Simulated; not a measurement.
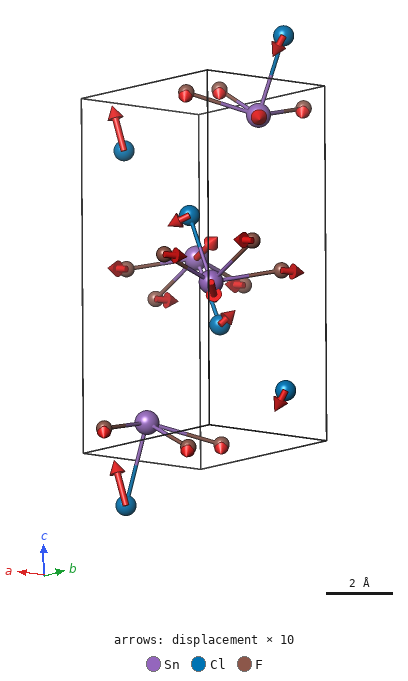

A relaxation of a crystal of SnClF (set up in P1) (coarse preliminary run). The starting structure is drawn; red arrows show the displacements (the part carried along by the change of the cell is left out), magnified 10 times.

A ball-and-stick model of the cell of the calculation, seen from a free direction.

Method: DFT PBE, scalar-relativistic, plane waves, PAW. Settings: plane-wave cutoff 420 eV; k-point mesh 4 × 2 × 2; occupations gaussian; smearing width 0.1 eV; no spin polarisation; cell and atoms relaxed; force threshold 0.025 eV/Å; at most 60 steps.

What did the optimiser do to the structure, and how much energy did it gain?

Answer. The largest move relative to the cell is that of a Cl atom, 0.15 Å along [1 −1 3]. Largest moves by element: Cl 0.15 Å, Sn 0.14 Å, F 0.08 Å. Cell: a 4.396 → 4.429 Å (+0.7 %), b 6.462 → 6.330 Å (−2.0 %), c 11.088 → 11.015 Å (−0.7 %), α 91.2° → 90.3°, β 89.6° → 90.0°, γ 91.7° → 90.1°. Volume −1.9 %. Some distances before and after: Cl–Sn 2.674 → 2.543 Å, Cl–Sn 2.639 → 2.543 Å, F–Sn 2.182 → 2.276 Å, F–Sn 2.297 → 2.374 Å. Among the angles between lasting bonds that change: Sn–F–Sn 105.6° → 113.4°, F–Sn–F 75.9° → 68.1°, F–Sn–F 142.1° → 134.6°. The space group stays P1 (No. 1). Over 4 accepted moves (5 points after the start) the energy falls by 22.6 meV per atom. Largest force component: 1.2 eV/Å at the start, 0.0086 eV/Å at the end. Pressure: −0.31 GPa at the start and −0.06 GPa at the end. At 1 point the geometry stayed and the basis and grid were re-selected for the new cell (energy shift of 0.3 meV per atom at most each time).

Limits of the set-up: layers or molecules are held without a dispersion correction, so any spacing between them is unreliable.

Timing: the PBE cell relaxation behind this (12 atoms in its input) took 2.3 min (wall time) on one thread of Arm Neoverse V1, with a peak memory of 0.55 GiB. Launch command: `dft run input.yaml --threads 1 --pin off --max-ram 2560MiB --backend cpu --events-out ev --progress --plain --runs-dir out`. The host was shared, so the time is rough. The program was a development build.
